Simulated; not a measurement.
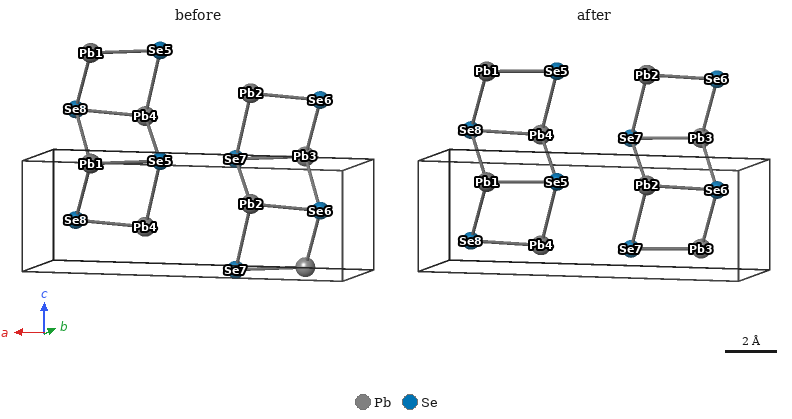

The structure of solid PbSe (set up in Pnma) before (left) and after (right) a relaxation, at one scale.

A ball-and-stick model of the cell of the calculation, repeated 1 × 1 × 2 with one cell outlined, seen from a free direction.

Computed with DFT, r2SCAN, plane-wave PAW, default files, scalar-relativistic. Settings: plane-wave cutoff 500 eV; k-point mesh 3 × 8 × 8; occupations fermi dirac; smearing width 0.01 eV; no spin polarisation; atoms relaxed in a fixed cell; force threshold 0.02 eV/Å; at most 60 steps.

Question: What changed between the two?

Answer: After 8 accepted moves (10 points after the start) the energy has fallen by 18.1 meV per atom. Largest force component: 0.19 eV/Å at the start, 0.00094 eV/Å at the end. The line search rejected the trial steps at points 7, 9 of the run, counted from 0. The forces were under the threshold at step 6 (counted from 0), but the run went on from there. The largest moves, 0.83 Å, are those of Se5, Se6, Se7 and Se8. Se8 goes along −c. By element the largest moves are Se 0.83 Å, Pb 0.74 Å. The cell doesn't change. Near-neighbour distances that change, for instance: Pb1–Se8 3.268 → 3.204 Å, Pb1–Se8 (another image) 3.011 → 3.070 Å, Pb1–Se5 2.878 → 2.898 Å. Among the angles between lasting bonds that change: Pb2–Se7–Pb2 95.5° → 93.1°, Se7–Pb2–Se7 95.5° → 93.1°, Se7–Pb2–Se7 175.2° → 177.5°. The space group stays Pnma (No. 62).

The run behind this (8 atoms in its input) took 26 min (wall time) on one thread of Arm Neoverse V1, with a peak memory of 1.9 GiB. The command was `dft run input.yaml --threads 1 --pin off --max-ram 3072MiB --backend cpu --events-out ev --progress --plain --runs-dir out`. The host was shared, and the program was a development build.
